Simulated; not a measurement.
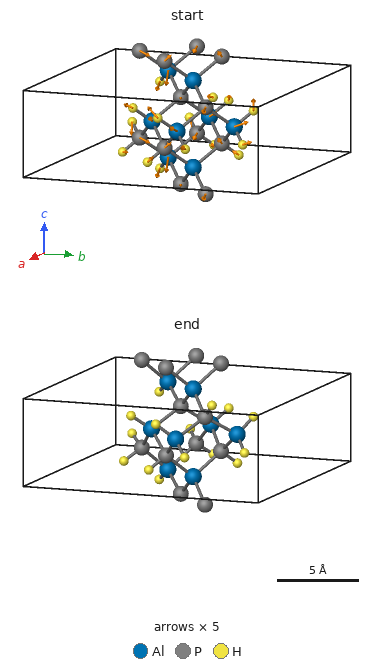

The structure of a wire of composition Al$_{3}$P$_{3}$H$_{7}$ before (top) and after (bottom) a relaxation, at one scale. The orange arrows give the displacements (the part carried along by the change of the cell is left out), magnified 5 times.

A ball-and-stick model of the cell of the calculation, with the vacuum cut short, seen slightly off an axis.

Case: wire along [0 0 1], 12 atoms a period, capped with H.

The calculation used DFT PBE, scalar-relativistic, plane waves, PAW. Set-up: plane-wave cutoff 420 eV; k-point mesh 1 × 1 × 6; occupations gaussian; smearing width 0.05 eV; no spin polarisation; cell relaxed at fixed a, b, alpha, beta, gamma; force threshold 0.02 eV/Å; at most 45 steps.

Question: Summarise the run.

Answer: Over 7 accepted moves (9 points after the start) the energy falls by 0.770 eV per cell of the calculation. The largest force component goes from 1.2 to 0.011 eV/Å. The line search rejected the trial step at point 4 of the run, counted from 0. At 1 point the geometry stayed and the basis and grid were re-selected for the new cell (energy shift of 2.0 meV per cell of the calculation at most each time). The atom that moves furthest relative to the centre of the atoms is an Al atom (0.23 Å). By element the largest moves are Al 0.23 Å, H 0.22 Å, P 0.16 Å. Along the periodic axis the drawn cell goes c 5.507 → 5.556 Å (+0.9 %). Some distances before and after: Al–P 2.385 → 2.458 Å, Al–P 2.385 → 2.428 Å, Al–P 2.385 → 2.359 Å, Al–P 2.385 → 2.391 Å. Among the angles between lasting bonds that change: H–Al–H 109.5° → 122.5°, P–Al–P 109.5° → 97.4°, Al–P–Al 109.5° → 120.7°. Cost: 2.5 min on 4 threads of Arm Neoverse V2, on a shared host, peak memory 2.1 GiB.
